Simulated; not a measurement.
## Geometry relaxation, with input and output: WSe$_{2}$

- system: WSe$_{2}$ (6 atoms in the cell)
- method: DFT PBEsol+D3(BJ), scalar-relativistic, plane waves, PAW, no spin polarisation

The structure derives from a Materials Project entry.

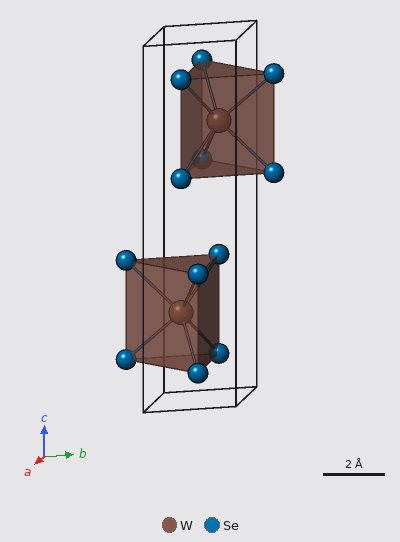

**Figure 1.** The structure as given in the input (polyhedral view of the cell of the calculation, seen slightly off an axis; polyhedra are completed across the faces of the cell). An atom can appear more than once, as a periodic image.

Input:
```yaml
crystal:
  lattice:
    - [3.2308393334, 0.0, 0.0]
    - [-1.6154196667, 2.7979889382, 0.0]
    - [0.0, 0.0, 12.4170213905]
  atoms:
    - { symbol: W, position: [0.6666666667, 0.3333333333, 0.2499146886] }
    - { symbol: W, position: [0.3333333333, 0.6666666667, 0.7500853114] }
    - { symbol: Se, position: [0.3333333333, 0.6666666667, 0.3852918064] }
    - { symbol: Se, position: [0.6666666667, 0.3333333333, 0.8854533222] }
    - { symbol: Se, position: [0.3333333333, 0.6666666667, 0.1145466778] }
    - { symbol: Se, position: [0.6666666667, 0.3333333333, 0.6147081936] }
basis:
  ecutwfc: 420
kpoints:
  mp_grid: { grid: [12, 12, 4] }
hamiltonian:
  xc: pbesol
  dispersion: d3bj
scf:
  occupations: { method: gaussian, width: 0.02 }
output:
  forces: true
  stress: true
  eigenvalues: true
  write_density: true
  write_potential: true
  elf: true
  volumetric_format: npy
relax:
  adjacent_minimum: "off"
  f_tol: 0.005
  max_steps: 80
  cell: { stress_tol: 0.05 }
```

Run as:
```bash
dft run input.yaml --threads 1 --pin off --max-ram 2560MiB --backend cpu --events-out ev --progress --plain --runs-dir out
```

Output:
```
Engine: dft, aarch64-unknown-linux-gnu
Pseudopotentials: kind: paw
Pseudopotential: W, paw, valence charge 14, recommended cutoff 420 eV (normal), W.paw
Pseudopotential: Se, paw, valence charge 16, recommended cutoff 420 eV (normal), Se.paw
Functional definition: PBEsol
  exchange = pbesol_x
  correlation = pbesol_c
Crystal: 6 atoms, lattice volume = 112.248 Å³
Basis set: ecut = 420 eV, 2249 PW (Γ), exchange–correlation on 48×48×180 points (8 copies of the dense FFT grid, shifted against one another)
Bands: 56, of which v1, the nominal top of the filled ones, is band 46 counted from 1 (45 counted from 0)
Symmetry: 12 space group operations
Space group: P-3m1 (ITA 164), of the structure as read, at distance tolerance 4.8e-5 Å
k-points: 69 of 576
Non-local potential: W, projectors of the file, l = 0: 3, l = 1: 2, l = 2: 2, l = 3: 1
Non-local potential: Se, projectors of the file, l = 0: 2, l = 1: 2, l = 2: 3, l = 3: 1
PAW form: soft (Blöchl's): semilocal exchange-correlation on the pseudo side does not see the compensation charge
PAW frozen core: W, regenerated for the run's functional, and the local potential with it (the file was generated under x = pbe(κ = 0.804, μ = 0.2195149727645171), c = pbe(β = 0.06672455060314922))
PAW frozen core: Se, regenerated for the run's functional, and the local potential with it (the file was generated under x = pbe(κ = 0.804, μ = 0.2195149727645171), c = pbe(β = 0.06672455060314922))
PAW one-centre angular grid: W, 590 points (default); XC on 64 Gauss nodes
PAW one-centre angular grid: Se, 590 points (default); XC on 64 Gauss nodes
Initial density: superposition of atomic densities (neutral atoms: chi_scale 0, normalization atom), corrected by the library's trained network
Initial wavefunctions: pseudopotential atomic-orbital guess
Functional: x = pbesol(κ = 0.804, μ = 0.12345679012345678), c = pbesol(β = 0.046)
SCF iter   1: F=—  HF=-42216.277734 eV  |F-HF|=—  |Δ(HF+E_count)|=         —  Δρ=4.90e-3  dr2=1.12e-2  ethr=1.77e-3  ⟨swp⟩=6.2  Hψ=13810  notcnv=0  defer=2
preconditioner: auto → Resta (q_TF=auto, 2.639 Å⁻¹)  ε∞=6.2  [insulator: Δε(μ)=0.704 eV  Ē_g=9.232 eV  σ=0.020 eV  W_gap=1.00  n_scr=40 (ndim 8)  ℏωp=21.0 eV  f_vac=0.020  D(μ)=0.00/eV (n_scr^D=0)  ε∞_Penn≈6.2]
SCF iter   2: F=—  HF=-42216.281547 eV  |F-HF|=—  |Δ(HF+E_count)|=   3.81e-3  Δρ=2.81e-3  dr2=3.78e-3  ethr=1.21e-5  ⟨swp⟩=3.0  Hψ=8112  notcnv=0  defer=172
SCF iter   3: F=—  HF=-42216.283824 eV  |F-HF|=—  |Δ(HF+E_count)|=   2.28e-3  Δρ=7.14e-4  dr2=4.84e-4  ethr=4.10e-6  ⟨swp⟩=2.0  Hψ=5162  notcnv=0  defer=172
SCF iter   4: F=—  HF=-42216.283884 eV  |F-HF|=—  |Δ(HF+E_count)|=   6.04e-5  Δρ=1.71e-4  dr2=8.78e-5  ethr=5.26e-7  ⟨swp⟩=2.9  Hψ=6317  notcnv=0  defer=172
SCF iter   5: F=—  HF=-42216.283884 eV  |F-HF|=—  |Δ(HF+E_count)|=   5.08e-7  Δρ=1.05e-4  dr2=1.05e-5  ethr=9.54e-8  ⟨swp⟩=2.0  Hψ=4354  notcnv=0  defer=172
SCF iter   6: F=—  HF=-42216.283890 eV  |F-HF|=—  |Δ(HF+E_count)|=   6.11e-6  Δρ=1.49e-5  dr2=2.20e-7  ethr=1.14e-8  ⟨swp⟩=2.0  Hψ=4922  notcnv=0  defer=172
SCF iter   7: F=-42216.283890 eV  HF=-42216.283890 eV  |F-HF|=1.14e-8  |Δ(HF+E_count)|=   1.75e-7  Δρ=3.84e-6  dr2=2.18e-8  ethr=1.09e-10  ⟨swp⟩=12.5  Hψ=23893  notcnv=0
SCF 1 converged in 7 iterations: F = -42216.283890 eV  dr2 = 2.18e-8
  greatest PAW one-centre occupation: 1.000 electrons in one spin orbital (limit 2), on the Se atom at site 4 (counted from 0), in its partial waves of l = 2
relax step   1: F+E_penalty+E_count = -42216.28388980 eV  Δ(F+E_penalty+E_count) = +0.000e0 eV  max|allowed force component| = 3.624e-3 eV/Å  Δτ_max = 0.0000 Å  P = -0.029 GPa  Ω = 112.248 Å³  (7 SCF iters, dr2 threshold 1.00e-7 eV, accepted)
Initial density: handed on by an earlier stage of this run
Initial wavefunctions: pseudopotential atomic-orbital guess (no wavefunctions were taken with the density)
iter 1 solved again at ethr=6.13e-8 eV; its pass at ethr=3.10e-3 eV (dr2=5.64e-5 eV) is discarded
SCF iter   1: F=—  HF=-42216.283889 eV  |F-HF|=—  |Δ(HF+E_count)|=         —  Δρ=3.96e-6  dr2=2.34e-8  ethr=6.13e-8  ⟨swp⟩=3.6  Hψ=23666  notcnv=0
preconditioner: auto → Resta (q_TF=auto, 2.639 Å⁻¹)  ε∞=6.2  [insulator: Δε(μ)=0.707 eV  Ē_g=9.237 eV  σ=0.020 eV  W_gap=1.00  n_scr=40 (ndim 8)  ℏωp=21.0 eV  f_vac=0.015  D(μ)=0.00/eV (n_scr^D=0)  ε∞_Penn≈6.2]
SCF iter   2: F=—  HF=-42216.283890 eV  |F-HF|=—  |Δ(HF+E_count)|=   5.53e-7  Δρ=2.63e-6  dr2=9.83e-9  ethr=2.54e-11  ⟨swp⟩=3.0  Hψ=7928  notcnv=0
SCF iter   3: F=—  HF=-42216.283890 eV  |F-HF|=—  |Δ(HF+E_count)|=   7.49e-9  Δρ=1.23e-6  dr2=4.25e-9  ethr=1.07e-11  ⟨swp⟩=2.0  Hψ=4762  notcnv=0
SCF iter   4: F=—  HF=-42216.283890 eV  |F-HF|=—  |Δ(HF+E_count)|=   1.51e-9  Δρ=3.17e-7  dr2=2.38e-10  ethr=4.61e-12  ⟨swp⟩=2.0  Hψ=4806  notcnv=0
SCF iter   5: F=-42216.283890 eV  HF=-42216.283890 eV  |F-HF|=7.28e-12  |Δ(HF+E_count)|=  2.91e-11  Δρ=1.97e-7  dr2=5.52e-11  ethr=1.00e-12  ⟨swp⟩=6.0  Hψ=17692  notcnv=0
SCF 2 converged in 5 iterations: F = -42216.283890 eV  dr2 = 5.52e-11
relax step   2: F+E_penalty+E_count = -42216.28388981 eV  Δ(F+E_penalty+E_count) = -4.962e-9 eV  max|allowed force component| = 3.636e-3 eV/Å  Δτ_max = 0.0000 Å  P = -0.029 GPa  Ω = 112.248 Å³  stress off target by 3.08e-2 GPa  SCF on the basis re-selected at this cell (its energy is not comparable with the rows above)  (5 SCF iters)
```

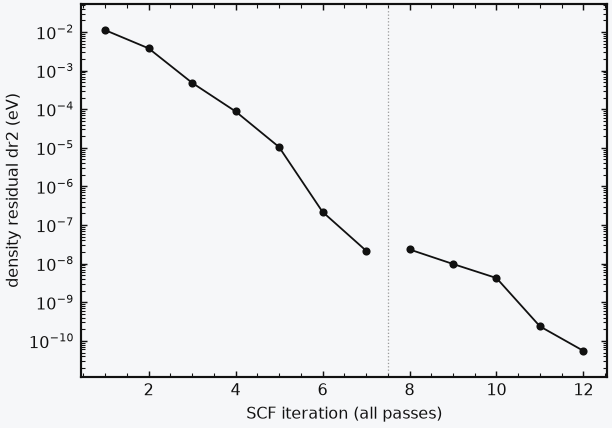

**Figure 2.** Convergence of the self-consistent field: density residual dr2 against the SCF iteration. The dotted lines part the SCF passes of the relaxation: geometry steps, rejected trials and re-solves on a re-selected basis. The passes take 7 and 5 iterations.

```
basis re-selected at this cell: Δ(F+E_penalty+E_count) = -4.962e-9 eV, ΔP = +0.000 GPa vs the last step (what re-selecting the basis moved, of the pressure what is left beyond the Pulay correction that the steps carried, after the strain that the cell walked since its last selection, with what the two solves' SCF thresholds leave and, on support functions, any second-order correction that the steps lacked; it is no measure of the basis error at this ecutwfc). This SCF's stress stands 3.08e-2 GPa from its target on what of the cell is left free (relax.cell.stress_tol is 5.00e-2 GPa) and its largest allowed force component is 3.64e-3 eV/Å (relax.f_tol is 5.00e-3 eV/Å): within both
SCF converged after 5 iterations
Free energy (F): -42216.283890 eV
Harris-Foulkes:  -42216.283890 eV  (|F-HF|=7.28e-12)
Internal energy: -42216.283890 eV  (E = F + TS)
E sigma→0 (E₀):  -42216.283890 eV
Fermi energy:    14.741037 eV
--- Per-component energies (eV) ---
  E_band       = -1565.677207
  E_kinetic    = 1385.053067
  E_local      = -10498.509696  (includes V_loc(G=0)·N_el)
  E_nonlocal   = -2361.896680
  E_hartree    = 5085.455881
  E_xc         = -948.701473
  E_vxc        = -876.182467  (∫ρ·V_xc dr)
  E_paw        = -24344.653558  (= ΣΔE_a)
  E_vpaw       = 614.948874  (= ΣTr[D̂ρ^β])
  E_aug_tail   = -0.002551  (compensation charges beyond the density's cutoff)
  E_ewald      = -10534.646629
  E_disp       = -2.859636  (pairwise vdW)
  E_core_change = 4.477386  (= ΣΔE_core)
  E_smearing   = -0.000000  (= −TS)
  E_closure    = 0.000000  (closes the sum)
  Σ components = -42216.283890   (vs F -42216.283890, Δ=0.00e0)
--- Forces (eV/Å), atoms counted from 1 ---
  atom   1  W      0.00000000    -0.00000000     0.00279719
  atom   2  W      0.00000000     0.00000000    -0.00279719
  atom   3  Se     0.00000000     0.00000000     0.00363584
  atom   4  Se     0.00000000    -0.00000000     0.00237388
  atom   5  Se     0.00000000     0.00000000    -0.00237388
  atom   6  Se     0.00000000    -0.00000000    -0.00363584
  max |Σ_I F_I| component: 1.39e-17 eV/Å
--- Stress (GPa, compression-positive) ---
       -0.027337      -0.000000      -0.000000
        0.000000      -0.027337       0.000000
       -0.000000       0.000000      -0.030833
  P = ⅓ Tr σ = -0.0285 GPa (-0.285 kbar)
--- Band table (eV; the first three rows and the last of 69) ---
  k-point 0: bands = ["-59.8531", "-59.8531", "-33.6164", "-33.6164", "-33.6162", "-33.6162", "-33.6156", "-33.6156", "-33.6154", "-33.6154", "-33.5919", "-33.5919", "-33.5909", "-33.5909", "-33.5906", "-33.5906", "-33.5897", "-33.5897", "-33.5817", "-33.5812", "-33.5796", "-33.5791", "-24.1855", "-24.1855", "-23.9939", "-23.9939", "-23.9939", "-23.9939", "-1.3676", "-0.9109", "-0.2316", "0.5149", "6.6435", "8.2556", "10.1651", "11.6496", "11.6496", "11.6800", "11.6800", "12.8079", "12.8079", "12.9093", "12.9093", "12.9157", "13.6041", "14.3878", "17.0507", "17.0507", "17.0685", "17.0685", "17.1419", "17.1419", "17.4439", "17.4439", "19.1382", "19.7557"]
  k-point 1: bands = ["-59.8531", "-59.8531", "-33.6163", "-33.6163", "-33.6162", "-33.6162", "-33.6156", "-33.6156", "-33.6155", "-33.6155", "-33.5918", "-33.5918", "-33.5912", "-33.5912", "-33.5903", "-33.5903", "-33.5897", "-33.5897", "-33.5817", "-33.5813", "-33.5795", "-33.5791", "-24.1855", "-24.1855", "-23.9939", "-23.9939", "-23.9939", "-23.9939", "-1.3230", "-1.0200", "-0.0835", "0.4239", "6.8146", "7.8882", "10.6221", "11.6538", "11.6538", "11.6753", "11.6753", "12.3849", "12.8227", "12.8227", "12.8944", "12.8944", "13.9077", "14.3463", "17.0461", "17.0461", "17.0481", "17.0481", "17.2034", "17.2034", "17.4061", "17.4061", "19.2471", "19.6824"]
  k-point 2: bands = ["-59.8531", "-59.8531", "-33.6163", "-33.6163", "-33.6162", "-33.6162", "-33.6156", "-33.6156", "-33.6155", "-33.6155", "-33.5916", "-33.5916", "-33.5914", "-33.5914", "-33.5901", "-33.5901", "-33.5899", "-33.5899", "-33.5815", "-33.5814", "-33.5793", "-33.5792", "-24.1855", "-24.1855", "-23.9939", "-23.9939", "-23.9939", "-23.9939", "-1.1977", "-1.1954", "0.1904", "0.1927", "7.2763", "7.2804", "11.4971", "11.4999", "11.6642", "11.6642", "11.6644", "11.6644", "12.8583", "12.8583", "12.8588", "12.8588", "14.1987", "14.2033", "17.0394", "17.0394", "17.0402", "17.0402", "17.3108", "17.3108", "17.3118", "17.3118", "19.4826", "19.4827"]
  k-point 68: bands = ["-59.8378", "-59.8378", "-33.6143", "-33.6143", "-33.6127", "-33.6126", "-33.6124", "-33.6124", "-33.6122", "-33.6121", "-33.5940", "-33.5938", "-33.5927", "-33.5927", "-33.5916", "-33.5914", "-33.5914", "-33.5914", "-33.5787", "-33.5787", "-33.5761", "-33.5761", "-24.2092", "-24.2092", "-24.1778", "-24.1778", "-24.1168", "-24.1168", "1.4204", "1.4204", "1.4542", "1.4542", "8.2524", "8.2540", "8.3861", "8.3861", "9.3857", "9.3871", "9.6093", "9.6093", "10.9288", "10.9288", "11.4121", "11.4121", "13.8836", "13.8848", "15.8140", "15.8140", "16.5660", "16.5695", "17.5990", "17.5990", "18.7473", "18.7473", "20.8418", "20.8442"]
--- Relaxed structure (1 steps of the walk, 1 accepted, 1 SCFs on fresh bases) ---
  F+E_penalty+E_count = -42216.28388981 eV   max|allowed force component| = 3.636e-3 eV/Å   (the final SCF, on the basis selected at the relaxed cell)
  cell:  # Å, volume = 112.2480 Å³
    - [3.230839333359365, 0.0, 0.0]
    - [-1.6154196666796825, 2.797988938235191, 0.0]
    - [0.0, 0.0, 12.4170213905]
  atoms:
    - { symbol: W, position: [0.6666666666666666, 0.3333333333333333, 0.24991468860000002] }
    - { symbol: W, position: [0.3333333333333333, 0.6666666666666666, 0.7500853114000001] }
    - { symbol: Se, position: [0.3333333333333333, 0.6666666666666666, 0.38529180640000005] }
    - { symbol: Se, position: [0.6666666666666666, 0.3333333333333333, 0.8854533222000002] }
    - { symbol: Se, position: [0.3333333333333333, 0.6666666666666666, 0.11454667780000001] }
    - { symbol: Se, position: [0.6666666666666666, 0.3333333333333333, 0.6147081936000001] }
```

Trajectory as extended XYZ (Å, eV, eV/Å), 2 frames, from step=1 to step=2:
```
6
Lattice="3.2308 0.0000 0.0000 -1.6154 2.7980 0.0000 0.0000 0.0000 12.4170" Properties=species:S:1:pos:R:3:forces:R:3 step=1 energy=-42216.28389 pressure_GPa=-0.03
W     1.6154    0.9327    3.1032    0.0000   0.0000   0.0028
W     0.0000    1.8653    9.3138    0.0000   0.0000  -0.0028
Se    0.0000    1.8653    4.7842    0.0000   0.0000   0.0036
Se    1.6154    0.9327   10.9947    0.0000   0.0000   0.0024
Se    0.0000    1.8653    1.4223    0.0000   0.0000  -0.0024
Se    1.6154    0.9327    7.6328    0.0000   0.0000  -0.0036
6
Lattice="3.2308 0.0000 0.0000 -1.6154 2.7980 0.0000 0.0000 0.0000 12.4170" Properties=species:S:1:pos:R:3:forces:R:3 step=2 energy=-42216.28389 pressure_GPa=-0.03
W     1.6154    0.9327    3.1032    0.0000   0.0000   0.0028
W     0.0000    1.8653    9.3138    0.0000   0.0000  -0.0028
Se    0.0000    1.8653    4.7842    0.0000   0.0000   0.0036
Se    1.6154    0.9327   10.9947    0.0000   0.0000   0.0024
Se    0.0000    1.8653    1.4223    0.0000   0.0000  -0.0024
Se    1.6154    0.9327    7.6328    0.0000   0.0000  -0.0036
```

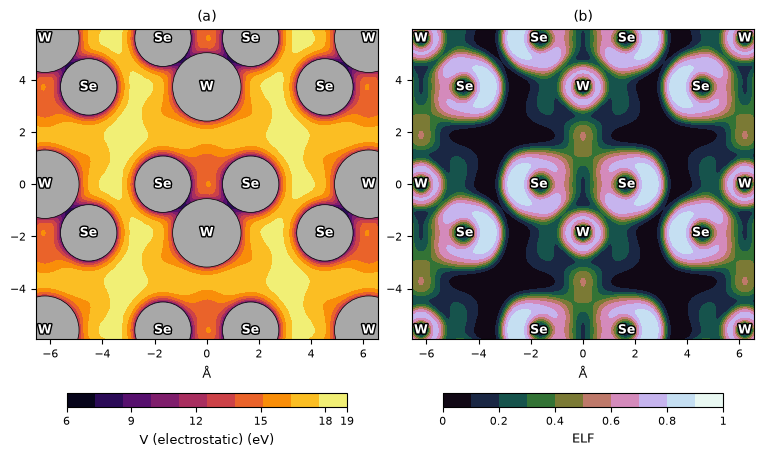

**Figure 3.** (a) electrostatic potential energy of an electron; (b) electron localisation function on the (110) plane of the conventional cell. Grey discs, where drawn, cover atomic cores. Atoms in the plane: W and Se. W–Se (2.51 Å): the ELF is about 0.50 at the midpoint. The strong features right at W lie inside the PAW spheres (semicore, d or f shells) and say nothing about bonding. Outside the cores the potential energy rises away from the atoms and is highest about 2.3 Å from the nearest atoms; outside the discs it spans about 12 eV, and its zero is arbitrary. In a PAW calculation such maps are meaningful between the atoms, not at the nuclei.

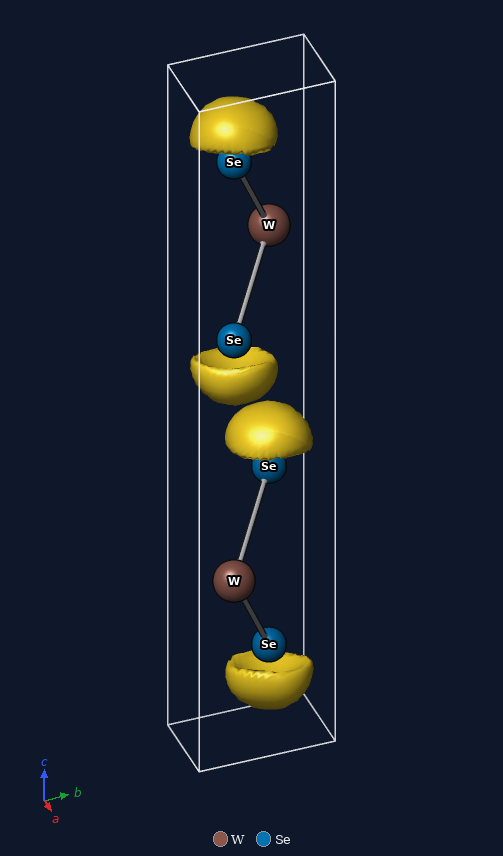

**Figure 4.** Isosurface of the ELF at 0.8 (yellow), seen slightly off an axis. Core shells and regions of very low density are left out. Sticks mark near contacts. The outline is the cell set on symmetry axes. Profiles from the grid: W–Se (2.51 Å): the ELF is about 0.50 at the midpoint.

Results in brief:

- outcome: converged
- space group (tolerance 0.01 Å): P6₃/mmc (194)
- electrons treated: 92
- free energy: −42216.2839 eV
- Fermi energy: 14.741 eV
- gap on the k-point mesh: 0.71 eV
- pressure: −0.03 GPa
- final volume: 112.25 Å³
- largest force (length of the vector) at the end: 0.004 eV/Å
- final cell: a = 3.231 Å, b = 3.231 Å, c = 12.417 Å, α = 90.00°, β = 90.00°, γ = 120.00°
- hardware: 1 thread of Arm Neoverse V1, 24 GiB of memory available, shared host
- wall time: 61 s
- peak memory: 0.59 GiB

Remarks:

Spin–orbit coupling is left out, which matters for W.
